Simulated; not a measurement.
Sr₇Ti₆SnO₂₁ (cell with a defect)

Input

```
crystal:
  lattice:
    - [-3.8911418854, 3.8911418854, -3.8911418854]
    - [7.7822837707, 3.8911418854, 0.0]
    - [0.0, -7.7822837707, -3.8911418854]
  atoms:
    - { symbol: Sr, position: [0.8571428571, 0.4285714286, 0.1428571429] }
    - { symbol: Sr, position: [0.1428571429, 0.5714285714, 0.8571428571] }
    - { symbol: Sr, position: [0.5714285714, 0.2857142857, 0.4285714286] }
    - { symbol: Sr, position: [0.4285714286, 0.7142857143, 0.5714285714] }
    - { symbol: Sr, position: [0.7142857143, 0.8571428571, 0.2857142857] }
    - { symbol: Sr, position: [0.0, 0.0, 0.0] }
    - { symbol: Sr, position: [0.2857142857, 0.1428571429, 0.7142857143] }
    - { symbol: Sn, position: [0.0714285714, 0.2857142857, 0.4285714286] }
    - { symbol: Ti, position: [0.3571428571, 0.4285714286, 0.1428571429] }
    - { symbol: Ti, position: [0.7857142857, 0.1428571429, 0.7142857143] }
    - { symbol: Ti, position: [0.6428571429, 0.5714285714, 0.8571428571] }
    - { symbol: Ti, position: [0.9285714286, 0.7142857143, 0.5714285714] }
    - { symbol: Ti, position: [0.2142857143, 0.8571428571, 0.2857142857] }
    - { symbol: Ti, position: [0.5, 0.0, 0.0] }
    - { symbol: O, position: [0.2142857143, 0.3571428571, 0.2857142857] }
    - { symbol: O, position: [0.5, 0.5, 0.0] }
    - { symbol: O, position: [0.9285714286, 0.2142857143, 0.5714285714] }
    - { symbol: O, position: [0.7857142857, 0.6428571429, 0.7142857143] }
    - { symbol: O, position: [0.0714285714, 0.7857142857, 0.4285714286] }
    - { symbol: O, position: [0.3571428571, 0.9285714286, 0.1428571429] }
    - { symbol: O, position: [0.6428571429, 0.0714285714, 0.8571428571] }
    - { symbol: O, position: [0.3571428571, 0.4285714286, 0.6428571429] }
    - { symbol: O, position: [0.6428571429, 0.5714285714, 0.3571428571] }
    - { symbol: O, position: [0.0714285714, 0.2857142857, 0.9285714286] }
    - { symbol: O, position: [0.9285714286, 0.7142857143, 0.0714285714] }
    - { symbol: O, position: [0.2142857143, 0.8571428571, 0.7857142857] }
    - { symbol: O, position: [0.5, 0.0, 0.5] }
    - { symbol: O, position: [0.7857142857, 0.1428571429, 0.2142857143] }
    - { symbol: O, position: [0.1428571429, 0.0714285714, 0.3571428571] }
    - { symbol: O, position: [0.4285714286, 0.2142857143, 0.0714285714] }
    - { symbol: O, position: [0.8571428571, 0.9285714286, 0.6428571429] }
    - { symbol: O, position: [0.7142857143, 0.3571428571, 0.7857142857] }
    - { symbol: O, position: [0.0, 0.5, 0.5] }
    - { symbol: O, position: [0.2857142857, 0.6428571429, 0.2142857143] }
    - { symbol: O, position: [0.5714285714, 0.7857142857, 0.9285714286] }
  host:
    lattice:
      - [3.8911418854, 0.0, 0.0]
      - [0.0, 3.8911418854, 0.0]
      - [0.0, 0.0, 3.8911418854]
    atoms:
      - { symbol: Sr, position: [0.0, 0.0, 0.0] }
      - { symbol: Ti, position: [0.5, 0.5, 0.5] }
      - { symbol: O, position: [0.5, 0.0, 0.5] }
      - { symbol: O, position: [0.5, 0.5, 0.0] }
      - { symbol: O, position: [0.0, 0.5, 0.5] }
basis:
  ecutwfc: 420
  xc_grid: 2
kpoints:
  mp_grid: { grid: [3, 3, 3], shift: [0.0, 0.0, 0.0] }
hamiltonian:
  xc: pbesol
scf:
  occupations: { method: gaussian, width: 0.02 }
output:
  forces: true
  stress: false
  eigenvalues: true
  charged_corrections: { defect_position: [0.07142857, 0.28571429, 0.42857143] }
  write_density: true
  write_potential: true
  elf: true
  volumetric_format: npy
relax:
  adjacent_minimum: "off"
  f_tol: 0.03
  max_steps: 40
```

Run with:

```sh
dft run input.yaml --threads 8 --pin off --max-ram 16384MiB --backend cpu --events-out ev --progress --plain --runs-dir out
```

The fields are those of the run's last geometry, not of the input's.

Computed without spin polarisation.

Computed with DFT PBEsol, scalar-relativistic, plane waves, PAW.

In a PAW calculation such maps are meaningful between the atoms, not at the nuclei.

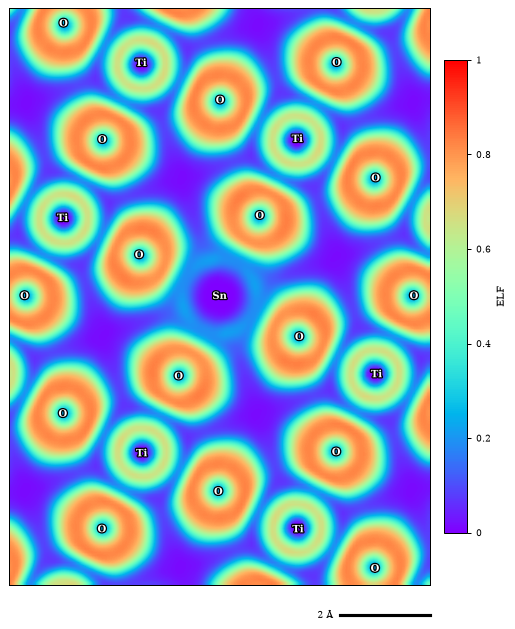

Figure 1. Electron localisation function on the (101) plane of the calculation cell.

### Interpret the plot.

- Atoms in the plane: Sn, Ti and O.
- Ti–O (1.91 Å): the ELF peaks at about 0.80 in the valence shell of O, 0.6 Å from its nucleus, and is about 0.20 at the midpoint (no shared electron pair shows on this line).
- Sn–O (2.01 Å): the ELF peaks at about 0.80 in the valence shell of O, 0.6 Å from its nucleus, and is about 0.25 at the midpoint: no localised pair shows between them.
- Ti–O (1.96 Å): the ELF peaks at about 0.85 in the valence shell of O, 0.6 Å from its nucleus, and is about 0.20 at the midpoint: no localised pair shows between them.
- The features right at Ti lie inside the PAW spheres, where the map follows smoothed inner orbitals and isn't to be read closely.

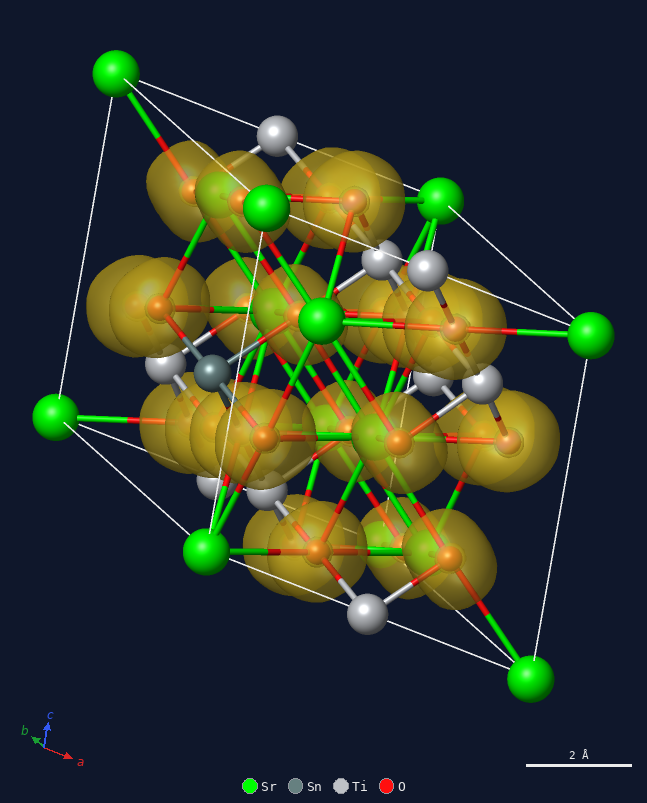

Figure 2. Isosurface of the ELF at 0.6 (yellow), seen slightly off an axis. Core shells and regions of very low density are left out. Sticks mark near contacts.

### What do the ELF domains correspond to?

At this value the surface marks out 21 regions wrapped around O (the valence shell of each), counted in one cell of 35 atoms. Regions shared between cells count once.

### Does the calculation give a band gap?

It is gapped, with a Kohn–Sham gap of 2.3 eV on the k-point mesh, an upper bound to the gap of this method.

Time and hardware: a run of the PBEsol relaxation behind this (35 atoms in its input) took 40 s on 8 threads of Arm Neoverse V2, with a peak memory of 2.2 GiB. The machine was shared, so the time is rough. The program was a development build.
